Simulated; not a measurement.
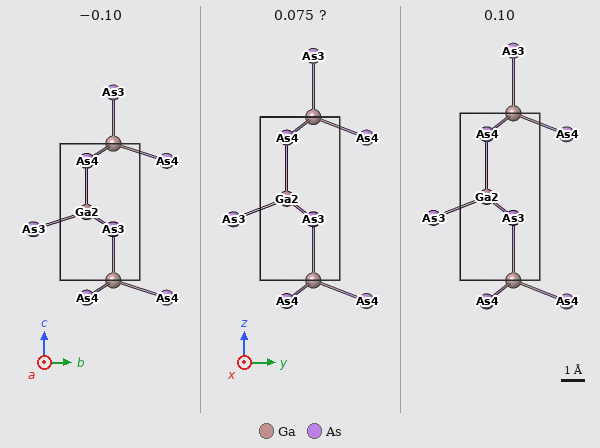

Solid GaAs (P6_3mc): the cell is strained along z alone, with the atoms kept at their fractional coordinates. x, y and z are the Cartesian axes of the input. Style: ball-and-stick. Shown: the cell of the calculation, along the a axis.

These are results of DFT PBE, scalar-relativistic, plane waves, PAW, not measurements. (plane-wave cutoff 420 eV; k-point mesh 12 × 12 × 6; occupations gaussian; smearing width 0.03 eV; no spin polarisation). Energies (free energies at the smearing named) are counted from the relaxed crystal.

```tsv
strain	ΔE (meV/atom)
−0.1000	165.6
−0.0750	85.1
−0.0500	34.6
−0.0250	8.0
0.0000	0.0
0.0250	6.4
0.0500	23.9
0.0750	?
0.0875	65.0
0.1000	81.7
```

Question: Fill in the missing row.

Answer: A straight line between the two neighbours gives 51.3 meV/atom. A cubic through the four nearest rows (0.0250, 0.0500, 0.0875, 0.1000) gives, with Lagrange weights, (−0.0667)(6.4) + (0.3333)(23.9) + (1.0667)(65.0) + (−0.3333)(81.7) = 49.6 meV/atom. The calculation gives 49.7 meV/atom, so the cubic is 0.1 meV/atom too low and the straight line 1.6 meV/atom too high, as the curve bends upwards here.

The whole profile:

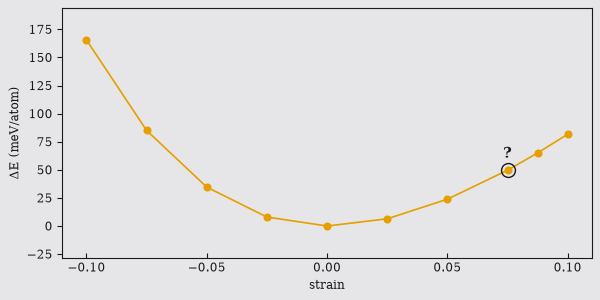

Run times: 10 of the runs behind this (PBE single point; inputs of 4 atoms) needed 15 to 28 s of wall time each (median 18 s), on one thread of AMD EPYC 7R43 (Zen 3). Launch command: `dft run input.yaml --threads 1 --pin off --max-ram 2560MiB --backend cpu --events-out ev --progress --plain --runs-dir out`. The hosts were shared, and the program was a development build.
